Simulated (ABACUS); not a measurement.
# Geometry relaxation of NdN (part 2 of 2)

Continued. System: NdN (Fm-3m, 2 atoms in the cell). Method: Kohn-Sham DFT of a periodic cell, PBE, PseudoDojo NC SR 0.4.1 PBE standard, lanthanides 3+ (f in core), no spin polarisation (ABACUS 3.10.1); cutoff 1142.88 eV, 6×6×6 k-mesh, fermi-dirac of 0.05 eV. The structure derives from an entry of the Crystallography Open Database. It belongs to a series of runs on one base structure; here: strain_along_c = 0.

Geometry of the input (Å; fractional positions):
```
0.0000  2.5660  2.5660
2.5660  0.0000  2.5660
2.5660  2.5660  0.0000
Nd 0.5000  0.5000  0.5000
N  0.0000  0.0000  0.0000
```

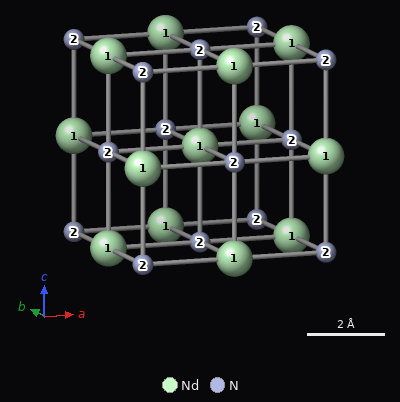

Fig. 1: The input geometry (ball-and-stick view of the cell 4 times as large as that of the calculation, set on its symmetry axes, seen slightly off an axis; atoms are numbered from 1 in the order of the input). An atom can appear more than once, as a periodic image.

**Output, continued**
```
----------------------------------------------------------
 E_KohnSham     -97.1003749098       -1321.1183767097
 E_Harris       -100.3232937856      -1364.9684376116
 E_Fermi        1.0428698446         14.1889721593
----------------------------------------------------------

 PW ALGORITHM --------------- ION=   1  ELEC=   3--------------------------------

 Density error is 0.0133499580101
                          Error Threshold = 0.00491235095621
----------------------------------------------------------
     Energy           Rydberg                 eV
----------------------------------------------------------
 E_KohnSham     -97.3856828222       -1325.0001900029
 E_Harris       -97.2531995427       -1323.1976625113
 E_Fermi        0.8810645096         11.9874976364
----------------------------------------------------------

 PW ALGORITHM --------------- ION=   1  ELEC=   4--------------------------------

 Density error is 0.00267047238098
                          Error Threshold = 8.34372375632e-05
----------------------------------------------------------
     Energy           Rydberg                 eV
----------------------------------------------------------
 E_KohnSham     -97.3888866682       -1325.0437805631
 E_Harris       -97.4637702496       -1326.0626239577
 E_Fermi        0.9019729209         12.2719711665
----------------------------------------------------------

 PW ALGORITHM --------------- ION=   1  ELEC=   5--------------------------------

 Density error is 0.000117190887368
                          Error Threshold = 1.66904523811e-05
----------------------------------------------------------
     Energy           Rydberg                 eV
----------------------------------------------------------
 E_KohnSham     -97.3891274433       -1325.0470564772
 E_Harris       -97.3994787366       -1325.1878930480
 E_Fermi        0.8956411232         12.1858226393
----------------------------------------------------------

 PW ALGORITHM --------------- ION=   1  ELEC=   6--------------------------------

 Density error is 4.75878460854e-06
                          Error Threshold = 7.32443046052e-07
----------------------------------------------------------
     Energy           Rydberg                 eV
----------------------------------------------------------
 E_KohnSham     -97.3891559447       -1325.0474442583
 E_Harris       -97.3876333420       -1325.0267281859
 E_Fermi        0.8943110736         12.1677263854
----------------------------------------------------------

 PW ALGORITHM --------------- ION=   1  ELEC=   7--------------------------------

 Density error is 3.51096440356e-06
                          Error Threshold = 2.97424038034e-08
----------------------------------------------------------
     Energy           Rydberg                 eV
----------------------------------------------------------
 E_KohnSham     -97.3891547634       -1325.0474281861
 E_Harris       -97.3876882104       -1325.0274747093
 E_Fermi        0.8943093668         12.1677031639
----------------------------------------------------------

 PW ALGORITHM --------------- ION=   1  ELEC=   8--------------------------------

 Density error is 1.45811336057e-07
                          Error Threshold = 2.19435275223e-08
----------------------------------------------------------
     Energy           Rydberg                 eV
----------------------------------------------------------
 E_KohnSham     -97.3891550472       -1325.0474320476
 E_Harris       -97.3899081612       -1325.0576786884
 E_Fermi        0.8944527539         12.1696540442
----------------------------------------------------------

 PW ALGORITHM --------------- ION=   1  ELEC=   9--------------------------------

 Density error is 2.33589747529e-08
                          Error Threshold = 9.11320850353e-10
----------------------------------------------------------
     Energy           Rydberg                 eV
----------------------------------------------------------
 E_KohnSham     -97.3891550597       -1325.0474322180
 E_Harris       -97.3895525709       -1325.0528406352
 E_Fermi        0.8944135404         12.1691205173
----------------------------------------------------------

 PW ALGORITHM --------------- ION=   1  ELEC=  10--------------------------------

 Density error is 1.23011267156e-08
                          Error Threshold = 1.45993592206e-10
----------------------------------------------------------
     Energy           Rydberg                 eV
----------------------------------------------------------
 E_KohnSham     -97.3891550581       -1325.0474321963
 E_Harris       -97.3894287917       -1325.0511565320
 E_Fermi        0.8944050793         12.1690053984
----------------------------------------------------------

 PW ALGORITHM --------------- ION=   1  ELEC=  11--------------------------------

 Density error is 7.83836391312e-11
                          Error Threshold = 7.68820419725e-11
----------------------------------------------------------
     Energy           Rydberg                 eV
----------------------------------------------------------
 E_KohnSham     -97.3891550598       -1325.0474322183
 E_KS(sigma->0) -97.3891014618       -1325.0467029812
 E_Harris       -97.3891491473       -1325.0473517753
 E_band         -1.2256487976        -16.6758073942
 E_one_elec     -1.1099482230        -15.1016203173
 E_Hartree      9.9795659930         135.7789610719
 E_xc           -24.8754505970       -338.4478684372
 E_Ewald        -81.3832150369       -1107.2754460616
 E_entropy(-TS) -0.0001071958        -0.0014584742
 E_descf        0.0000000000         0.0000000000
 E_exx          0.0000000000         0.0000000000
 E_Fermi        0.8943924317         12.1688333191
----------------------------------------------------------

 charge density convergence is achieved
 final etot is -1325.0474322 eV
 EFERMI = 12.168833319 eV

 STATE ENERGY(eV) AND OCCUPATIONS    NSPIN == 1
 1/4 kpoint (Cartesian) = 0.0000 0.0000 0.0000 (2975 pws)
       1       -24.2860     0.00925926
       2       -4.88451     0.00925926
       3       -4.88451     0.00925926
       4       -4.88451     0.00925926
       5      -0.256841     0.00925926
       6        12.1478     0.00558785
       7        14.8229    8.20366e-26
       8        14.8229    8.20366e-26
       9        14.8229    8.20366e-26
      10        15.7814    3.87296e-34
      11        16.9856    1.34450e-44
      12        16.9856    1.34450e-44

 2/4 kpoint (Cartesian) = 0.032476 0.032476 0.032476 (2948 pws)
       1       -24.2464      0.0740741
       2       -5.40030      0.0740741
       3       -4.91407      0.0740741
       4       -4.91407      0.0740741
       5       0.281224      0.0740741
       6        10.8527      0.0740741
       7        11.3203      0.0740741
       8        11.3203      0.0740741
       9        15.0772    4.05536e-27
      10        15.4842    1.18203e-30
      11        15.4842    1.18203e-30
      12        17.1232    6.86754e-45

 3/4 kpoint (Cartesian) = 0.064952 0.064952 0.064952 (2950 pws)
       1       -24.1660      0.0740741
       2       -6.22001      0.0740741
       3       -4.97167      0.0740741
       4       -4.97167      0.0740741
       5        1.16210      0.0740741
       6        9.18051      0.0740741
       7        10.2377      0.0740741
       8        10.2377      0.0740741
       9        16.0687    9.89640e-36
      10        17.0582    2.51633e-44
      11        17.0582    2.51633e-44
      12        18.9929    3.94962e-61

 4/4 kpoint (Cartesian) = 0.097428 0.097428 0.097428 (2938 pws)
       1       -24.1250      0.0370370
       2       -6.56838      0.0370370
       3       -4.99973      0.0370370
       4       -4.99973      0.0370370
       5        1.55616      0.0370370
       6        8.49976      0.0370370
       7        9.82299      0.0370370
       8        9.82299      0.0370370
       9        17.1825    1.04802e-45
      10        18.1488    4.24196e-54
      11        18.1488    4.24196e-54
      12        19.1860    4.15604e-63

------------------------------------------------------------------------------------------
 TOTAL-FORCE (eV/Angstrom)
------------------------------------------------------------------------------------------
                       Nd1         0.0000000000         0.0000000000         0.0000000000
                        N1         0.0000000000         0.0000000000         0.0000000000
------------------------------------------------------------------------------------------

----------------------------------------------------------------
 TOTAL-STRESS (KBAR)
----------------------------------------------------------------
        19.4011265756         0.0000000000         0.0000000000
         0.0000000000        19.4011265756        -0.0000000000
         0.0000000000        -0.0000000000        19.4011265756
----------------------------------------------------------------
 TOTAL-PRESSURE: 19.401127 KBAR

 Largest gradient in force is 0.000000 eV/A.
 Threshold is 0.010000 eV/A.

 Relaxation is converged!

 --------------------------------------------
 !FINAL_ETOT_IS -1325.0474322183317781 eV
 --------------------------------------------
```

**Standard output**
```
ABACUS
v3.10.1

               Atomic-orbital Based Ab-initio Computation at UStc

%%%%%%%%%%%%%%%%%%%%%%%%%%%%%%%%%%%%%%%%%%%%%%%%%%%%%%%%%%%%%%%%%%%%%%%%%%%%%%%%%%%%%%%%%%%%%%%%%%%%%%%%%
 Warning: the number of valence electrons in pseudopotential > 6 for Nd: [Xe] 4f4 6s2
 Pseudopotentials with additional electrons can yield (more) accurate outcomes, but may be less efficient.
 If you're confident that your chosen pseudopotential is appropriate, you can safely ignore this warning.
%%%%%%%%%%%%%%%%%%%%%%%%%%%%%%%%%%%%%%%%%%%%%%%%%%%%%%%%%%%%%%%%%%%%%%%%%%%%%%%%%%%%%%%%%%%%%%%%%%%%%%%%%

 UNIFORM GRID DIM        : 45 * 45 * 45
 UNIFORM GRID DIM(BIG)   : 45 * 45 * 45
 ---------------------------------------------------------
 Ion relaxation calculations
 ---------------------------------------------------------
 SPIN    KPOINTS         PROCESSORS  THREADS
 1       16              4           4
 ---------------------------------------------------------
 Use plane wave basis
 ---------------------------------------------------------
 ELEMENT NATOM       XC
 Nd      1
 N       1
 ---------------------------------------------------------
 Initial plane wave basis and FFT box
 ---------------------------------------------------------
 -------------------------------------------
 STEP OF RELAXATION : 1
 -------------------------------------------
 START CHARGE      : atomic
 ITER       ETOT/eV          EDIFF/eV         DRHO
 DA1     -1.31993243e+03   0.00000000e+00   7.8598e-01
 DA2     -1.32111838e+03  -1.18594387e+00   1.7659e+00
 DA3     -1.32500019e+03  -3.88181329e+00   1.3350e-02
 DA4     -1.32504378e+03  -4.35905601e-02   2.6705e-03
 DA5     -1.32504706e+03  -3.27591412e-03   1.1719e-04
 DA6     -1.32504744e+03  -3.87781120e-04   4.7588e-06
 DA7     -1.32504743e+03   1.60722016e-05   3.5110e-06
 DA8     -1.32504743e+03  -3.86147679e-06   1.4581e-07
 DA9     -1.32504743e+03  -1.70411653e-07   2.3359e-08
 DA10    -1.32504743e+03   2.16902324e-08   1.2301e-08
 DA11    -1.32504743e+03  -2.19963032e-08   7.8384e-11
----------------------------------------------------------------
 TOTAL-STRESS (KBAR)
----------------------------------------------------------------
        19.4011265756         0.0000000000         0.0000000000
         0.0000000000        19.4011265756        -0.0000000000
         0.0000000000        -0.0000000000        19.4011265756
----------------------------------------------------------------
 TOTAL-PRESSURE: 19.401127 KBAR

 ETOT DIFF (eV)       : 0.000000
 LARGEST GRAD (eV/A)  : 0.000000
```

**Results in brief**

| quantity | value |
| --- | --- |
| outcome | converged |
| space group (tolerance 0.01 Å) | Fm-3m (225) |
| electrons treated | 16 |
| free energy | −1325.0474 eV |
| Fermi energy | 12.169 eV |
| gap on the k-point mesh | none (metallic) |
| pressure | 1.94 GPa |
| final volume | 33.79 Å³ |
| largest force (length of the vector) | under 0.001 eV/Å |

**Notes**

Points of doubt noted for this run: f electrons in core.

Hardware: 4 MPI ranks of AMD EPYC 7R43 (Zen 3). The host was shared with other jobs.
